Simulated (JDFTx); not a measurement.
## Run report: Li$_{2}$S, geometry relaxation (part 1 of 2)

System: Li$_{2}$S (Fm-3m, 3 atoms in the cell).
Method: Kohn-Sham DFT of a periodic cell, BLYP, PseudoDojo-SR-PBE-0.5-standard, no spin polarisation (JDFTx 1.7.0 (patched build)).

The structure derives from an entry of the Crystallography Open Database.

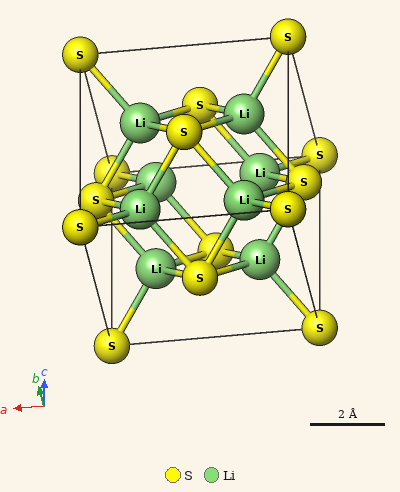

Figure 1. The input geometry (ball-and-stick view of the cell 4 times as large as that of the calculation, set on its symmetry axes, seen at an oblique angle).

### Results in brief

```tsv
quantity	value
outcome	converged
space group (tolerance 0.01 Å)	Fm-3m (225)
electrons treated	12
free energy	−674.4197 eV
gap on the k-point mesh	3.64 eV
pressure	0.00 GPa
final volume	47.98 Å³
largest force (length of the vector) at the end	under 0.001 eV/Å
final cell	a = 4.079 Å, b = 4.079 Å, c = 4.079 Å, α = 60.00°, β = 60.00°, γ = 60.00°
hardware	1 thread of Arm Neoverse V2, 24 GiB of memory available, shared host
```

### Input
```
lattice \
    0.0000000000     5.3753259615     5.3753259615 \
    5.3753259615     0.0000000000     5.3753259615 \
    5.3753259615     5.3753259615     0.0000000000
coords-type Cartesian
ion S      0.0000000000     0.0000000000     0.0000000000 1
ion Li     8.0629889422     8.0629889422     8.0629889422 1
ion Li     2.6876629807     2.6876629807     2.6876629807 1

ion-species pseudo/S.upf
ion-species pseudo/Li.upf
elec-cutoff 37 296
elec-ex-corr gga-x-b88 gga-c-lyp
kpoint-folding 8 8 8
elec-smearing Fermi 0.0018374661
elec-n-bands 11
electronic-SCF nIterations 100 energyDiffThreshold 1e-09
electronic-minimize nIterations 30 energyDiffThreshold 1e-7
forces-output-coords Cartesian
lattice-minimize nIterations 40 energyDiffThreshold 1e-6

dump-name run.$VAR
dump End Ecomponents EigStats BandEigs Kpoints Forces Stress ElecDensity Dtot KEdensity
```

Command:
```bash
jdftx -c 1 -i Li2S.in -o Li2S.out
```

### Output
```
*************** JDFTx 1.7.0 (patched build) ***************

Input parsed successfully to the following command list (including defaults):
[... the input with its defaults ...]

---------- Setting up symmetries ----------

Found 48 point-group symmetries of the bravais lattice
Found 48 space-group symmetries with basis
Applied RMS atom displacement 4.08246e-11 bohrs to make symmetries exact.

---------- Initializing the Grid ----------
R =
[            0      5.37533      5.37533  ]
[      5.37533            0      5.37533  ]
[      5.37533      5.37533            0  ]
unit cell volume = 310.631
G =
[  -0.584447   0.584447   0.584447  ]
[   0.584447  -0.584447   0.584447  ]
[   0.584447   0.584447  -0.584447  ]
Minimum fftbox size, Smin = [  60  60  60  ]
Chosen fftbox size, S = [  60  60  60  ]

---------- Initializing tighter grid for wavefunction operations ----------
R =
[            0      5.37533      5.37533  ]
[      5.37533            0      5.37533  ]
[      5.37533      5.37533            0  ]
unit cell volume = 310.631
G =
[  -0.584447   0.584447   0.584447  ]
[   0.584447  -0.584447   0.584447  ]
[   0.584447   0.584447  -0.584447  ]
Minimum fftbox size, Smin = [  44  44  44  ]
Chosen fftbox size, S = [  48  48  48  ]

---------- Exchange Correlation functional ----------
Initialized LibXC exchange functional 'Becke 88'
Initialized LibXC correlation functional 'Lee, Yang & Parr'

---------- Setting up pseudopotentials ----------
Width of ionic core gaussian charges (only for fluid interactions / plotting) set to 0

Reading pseudopotential file 'pseudo/S.upf':
  'S' pseudopotential, 'PBE' functional
  Generated using ONCVPSP code by D. R. Hamann
  6 valence electrons, 2 orbitals, 6 projectors, 1001 radial grid points, with lMax = 2
    3S    l: 0   occupation:  2.0   eigenvalue: -0.634163
    3P    l: 1   occupation:  4.0   eigenvalue: -0.257567
  Core radius for overlap checks: 1.43 bohrs.

Reading pseudopotential file 'pseudo/Li.upf':
  'Li' pseudopotential, 'PBE' functional
  Generated using ONCVPSP code by D. R. Hamann
  3 valence electrons, 2 orbitals, 4 projectors, 1001 radial grid points, with lMax = 1
    1S    l: 0   occupation:  2.0   eigenvalue: -1.905623
    2S    l: 0   occupation:  1.0   eigenvalue: -0.105624
  Core radius for overlap checks: 1.34 bohrs.

Initialized 2 species with 3 total atoms.

Folded 1 k-points by 8x8x8 to 512 k-points.

---------- Setting up k-points, bands, fillings ----------
Reduced to 29 k-points under symmetry.
Computing the number of bands and number of electrons
Calculating initial fillings.
nElectrons:  12.000000   nBands: 11   nStates: 29

----- Setting up reduced wavefunction bases (one per k-point) -----
average nbasis = 3340.330 , ideal nbasis = 3339.189

---------- Setting up ewald sum ----------
Optimum gaussian width for ewald sums = 2.281849 bohr.
Real space sum over 1331 unit cells with max indices [  5  5  5  ]
Reciprocal space sum over 3375 terms with max indices [  7  7  7  ]

---------- Allocating electronic variables ----------
Initializing wave functions:  linear combination of atomic orbitals
Note: number of bands (11) exceeds available atomic orbitals (8)
S pseudo-atom occupations:   s ( 2 )  p ( 4 )
Li pseudo-atom occupations:   s ( 2 1 )
	FillingsUpdate:  mu: +0.256459644  nElectrons: 12.000000
LCAOMinimize: Iter:   0  F: -24.6763554416783144  |grad|_K:  5.362e-03  alpha:  1.000e+00
	FillingsUpdate:  mu: +0.237213428  nElectrons: 12.000000
LCAOMinimize: Iter:   1  F: -24.7087649787211276  |grad|_K:  1.389e-04  alpha:  5.838e-01  linmin: -3.348e-01  cgtest:  9.119e-01
LCAOMinimize: Encountered beta<0, resetting CG.
[... 4 lines of inner loops ...]
LCAOMinimize: Encountered beta<0, resetting CG.
	FillingsUpdate:  mu: +0.236827551  nElectrons: 12.000000
LCAOMinimize: Iter:   4  F: -24.7087851039837716  |grad|_K:  6.526e-08  alpha:  8.861e-01  linmin:  6.888e-04  cgtest: -5.087e-03
LCAOMinimize: Converged (|Delta F|<1.000000e-06 for 2 iters).

--------- Lattice Minimization ---------

-------- Electronic minimization -----------
Will mix electronic density at each iteration.
	FillingsUpdate:  mu: +0.236827551  nElectrons: 12.000000
	FillingsUpdate:  mu: +0.184565111  nElectrons: 12.000000
SCF: Cycle:  0   F: -24.760315254340018   dF: -5.153e-02   |Residual|: 1.157e-01   |deigs|: 1.573e-01
	FillingsUpdate:  mu: +0.176618668  nElectrons: 12.000000
SCF: Cycle:  1   F: -24.782425696259558   dF: -2.211e-02   |Residual|: 2.988e-02   |deigs|: 2.058e-02
	FillingsUpdate:  mu: +0.176931970  nElectrons: 12.000000
SCF: Cycle:  2   F: -24.784073969512647   dF: -1.648e-03   |Residual|: 6.552e-03   |deigs|: 6.178e-03
	FillingsUpdate:  mu: +0.177523850  nElectrons: 12.000000
SCF: Cycle:  3   F: -24.784085637679155   dF: -1.167e-05   |Residual|: 1.183e-03   |deigs|: 1.354e-03
	FillingsUpdate:  mu: +0.177648210  nElectrons: 12.000000
SCF: Cycle:  4   F: -24.784086942969623   dF: -1.305e-06   |Residual|: 6.130e-04   |deigs|: 1.841e-04
	FillingsUpdate:  mu: +0.177843222  nElectrons: 12.000000
SCF: Cycle:  5   F: -24.784087348631250   dF: -4.057e-07   |Residual|: 1.144e-04   |deigs|: 1.662e-04
	FillingsUpdate:  mu: +0.177849173  nElectrons: 12.000000
SCF: Cycle:  6   F: -24.784087459196527   dF: -1.106e-07   |Residual|: 4.686e-05   |deigs|: 5.854e-05
	FillingsUpdate:  mu: +0.177865041  nElectrons: 12.000000
SCF: Cycle:  7   F: -24.784087505093137   dF: -4.590e-08   |Residual|: 1.291e-05   |deigs|: 5.550e-05
	FillingsUpdate:  mu: +0.177868164  nElectrons: 12.000000
SCF: Cycle:  8   F: -24.784087517807279   dF: -1.271e-08   |Residual|: 4.367e-06   |deigs|: 8.163e-05
	FillingsUpdate:  mu: +0.177867545  nElectrons: 12.000000
SCF: Cycle:  9   F: -24.784087524139153   dF: -6.332e-09   |Residual|: 9.254e-07   |deigs|: 1.105e-04
	FillingsUpdate:  mu: +0.177867789  nElectrons: 12.000000
SCF: Cycle: 10   F: -24.784087525521727   dF: -1.383e-09   |Residual|: 1.244e-06   |deigs|: 1.090e-04
	FillingsUpdate:  mu: +0.177867719  nElectrons: 12.000000
SCF: Cycle: 11   F: -24.784087526310586   dF: -7.889e-10   |Residual|: 1.479e-06   |deigs|: 4.416e-05
	FillingsUpdate:  mu: +0.177867730  nElectrons: 12.000000
SCF: Cycle: 12   F: -24.784087526471602   dF: -1.610e-10   |Residual|: 1.357e-06   |deigs|: 3.480e-05
SCF: Converged (|Delta E|<1.000000e-09 for 2 iters).

Setting wave functions to eigenvectors of Hamiltonian
# Lattice vectors:
R =
[            0      5.37533      5.37533  ]
[      5.37533            0      5.37533  ]
[      5.37533      5.37533            0  ]
unit cell volume = 310.631

# Strain tensor in Cartesian coordinates:
[            0            0            0  ]
[            0            0            0  ]
[            0            0            0  ]

# Stress tensor in Cartesian coordinates [Eh/a0^3]:
[ -5.95117e-05            0            0  ]
[            0 -5.95117e-05            0  ]
[            0            0 -5.95117e-05  ]

# Ionic positions in cartesian coordinates:
ion S  -0.000000000033333  -0.000000000033333  -0.000000000033333 1
ion Li   8.062988942216666   8.062988942216666   8.062988942216666 1
ion Li   2.687662980716667   2.687662980716667   2.687662980716667 1

# Forces in Cartesian coordinates:
force S   0.000000000000000   0.000000000000000  -0.000000000000000 1
force Li  -0.000000000000000  -0.000000000000000   0.000000000000000 1
force Li   0.000000000000000  -0.000000000000000   0.000000000000000 1

# Energy components:
   Eewald =      -15.1124385804103643
       EH =        4.8136053177066422
     Eloc =      -15.3075950962411209
      Enl =       -7.7554509669718215
      Exc =       -6.5607851947222846
 Exc_core =        0.7388544875525115
       KE =       14.3997225066148360
-------------------------------------
     Etot =      -24.7840875264716018
       TS =        0.0000000000000001
-------------------------------------
        F =      -24.7840875264716018

LatticeMinimize: Iter:   0  F: -24.784087526471602  |grad|_K:  4.728e-03

#--- Lowdin population analysis ---
# oxidation-state S -1.170
# oxidation-state Li +0.656 +0.656

-------- Electronic minimization -----------
Will mix electronic density at each iteration.
	FillingsUpdate:  mu: +0.177867730  nElectrons: 12.000000
	FillingsUpdate:  mu: +0.177580747  nElectrons: 12.000000
SCF: Cycle:  0   F: -24.784109429076061   dF: -1.391e-06   |Residual|: 2.293e-04   |deigs|: 3.437e-05
	FillingsUpdate:  mu: +0.177580404  nElectrons: 12.000000
SCF: Cycle:  1   F: -24.784109516561557   dF: -8.749e-08   |Residual|: 6.937e-05   |deigs|: 4.798e-05
	FillingsUpdate:  mu: +0.177579975  nElectrons: 12.000000
SCF: Cycle:  2   F: -24.784109525822924   dF: -9.261e-09   |Residual|: 1.150e-05   |deigs|: 3.990e-05
	FillingsUpdate:  mu: +0.177579793  nElectrons: 12.000000
SCF: Cycle:  3   F: -24.784109526022828   dF: -1.999e-10   |Residual|: 3.610e-06   |deigs|: 3.278e-05
	FillingsUpdate:  mu: +0.177579670  nElectrons: 12.000000
SCF: Cycle:  4   F: -24.784109526088649   dF: -6.582e-11   |Residual|: 1.565e-06   |deigs|: 3.281e-05
SCF: Converged (|Delta E|<1.000000e-09 for 2 iters).

Setting wave functions to eigenvectors of Hamiltonian
LatticeMinimize: 	Wolfe criterion not satisfied: alpha: 1  (E-E0)/|gdotd0|: -0.984228  gdotd/gdotd0: 0.969211 (taking cubic step)

-------- Electronic minimization -----------
Will mix electronic density at each iteration.
	FillingsUpdate:  mu: +0.177579670  nElectrons: 12.000000
	FillingsUpdate:  mu: +0.177006623  nElectrons: 12.000000
SCF: Cycle:  0   F: -24.784151134342110   dF: -5.552e-06   |Residual|: 4.657e-04   |deigs|: 1.418e-04
	FillingsUpdate:  mu: +0.177005717  nElectrons: 12.000000
SCF: Cycle:  1   F: -24.784151465898532   dF: -3.316e-07   |Residual|: 1.334e-04   |deigs|: 1.051e-04
	FillingsUpdate:  mu: +0.177005054  nElectrons: 12.000000
SCF: Cycle:  2   F: -24.784151500299302   dF: -3.440e-08   |Residual|: 2.118e-05   |deigs|: 4.641e-05
	FillingsUpdate:  mu: +0.177004684  nElectrons: 12.000000
SCF: Cycle:  3   F: -24.784151500906749   dF: -6.074e-10   |Residual|: 7.202e-06   |deigs|: 2.523e-05
	FillingsUpdate:  mu: +0.177004490  nElectrons: 12.000000
SCF: Cycle:  4   F: -24.784151501114707   dF: -2.080e-10   |Residual|: 3.323e-06   |deigs|: 2.345e-05
SCF: Converged (|Delta E|<1.000000e-09 for 2 iters).

Setting wave functions to eigenvectors of Hamiltonian
LatticeMinimize: 	Wolfe criterion not satisfied: alpha: 3  (E-E0)/|gdotd0|: -2.86213  gdotd/gdotd0: 0.909074 (taking cubic step)

-------- Electronic minimization -----------
Will mix electronic density at each iteration.
	FillingsUpdate:  mu: +0.177004490  nElectrons: 12.000000
	FillingsUpdate:  mu: +0.175862080  nElectrons: 12.000000
SCF: Cycle:  0   F: -24.784225950962210   dF: -2.195e-05   |Residual|: 9.344e-04   |deigs|: 1.656e-04
	FillingsUpdate:  mu: +0.175860301  nElectrons: 12.000000
SCF: Cycle:  1   F: -24.784227278388350   dF: -1.327e-06   |Residual|: 2.653e-04   |deigs|: 1.393e-04
	FillingsUpdate:  mu: +0.175859037  nElectrons: 12.000000
SCF: Cycle:  2   F: -24.784227415057899   dF: -1.367e-07   |Residual|: 4.254e-05   |deigs|: 5.876e-05
	FillingsUpdate:  mu: +0.175858292  nElectrons: 12.000000
SCF: Cycle:  3   F: -24.784227417411500   dF: -2.354e-09   |Residual|: 1.444e-05   |deigs|: 1.620e-05
	FillingsUpdate:  mu: +0.175857918  nElectrons: 12.000000
SCF: Cycle:  4   F: -24.784227418219295   dF: -8.078e-10   |Residual|: 6.631e-06   |deigs|: 1.452e-05
	FillingsUpdate:  mu: +0.175857898  nElectrons: 12.000000
SCF: Cycle:  5   F: -24.784227418402473   dF: -1.832e-10   |Residual|: 1.387e-06   |deigs|: 1.375e-05
SCF: Converged (|Delta E|<1.000000e-09 for 2 iters).

Setting wave functions to eigenvectors of Hamiltonian
# Lattice vectors:
R =
[            0       5.3905       5.3905  ]
[       5.3905            0       5.3905  ]
[       5.3905       5.3905            0  ]
unit cell volume = 313.269

# Strain tensor in Cartesian coordinates:
[   0.00282357            0            0  ]
[            0   0.00282357            0  ]
[            0            0   0.00282357  ]

# Stress tensor in Cartesian coordinates [Eh/a0^3]:
[ -4.66544e-05            0            0  ]
[            0 -4.66544e-05            0  ]
[            0            0 -4.66544e-05  ]

# Ionic positions in cartesian coordinates:
ion S  -0.000000000033427  -0.000000000033427  -0.000000000033427 1
ion Li   8.085755373572553   8.085755373572553   8.085755373572553 1
ion Li   2.695251791168567   2.695251791168567   2.695251791168567 1

# Forces in Cartesian coordinates:
force S  -0.000000000000000   0.000000000000000  -0.000000000000000 1
force Li   0.000000000000000  -0.000000000000000  -0.000000000000000 1
force Li   0.000000000000000  -0.000000000000000   0.000000000000000 1

# Energy components:
   Eewald =      -15.0698876646745550
       EH =        4.8310755103817726
     Eloc =      -15.3627434872241402
      Enl =       -7.7551526372579120
      Exc =       -6.5579053925470898
 Exc_core =        0.7388545462145141
       KE =       14.3915317067049457
-------------------------------------
     Etot =      -24.7842274184024731
       TS =        0.0000000000000001
```
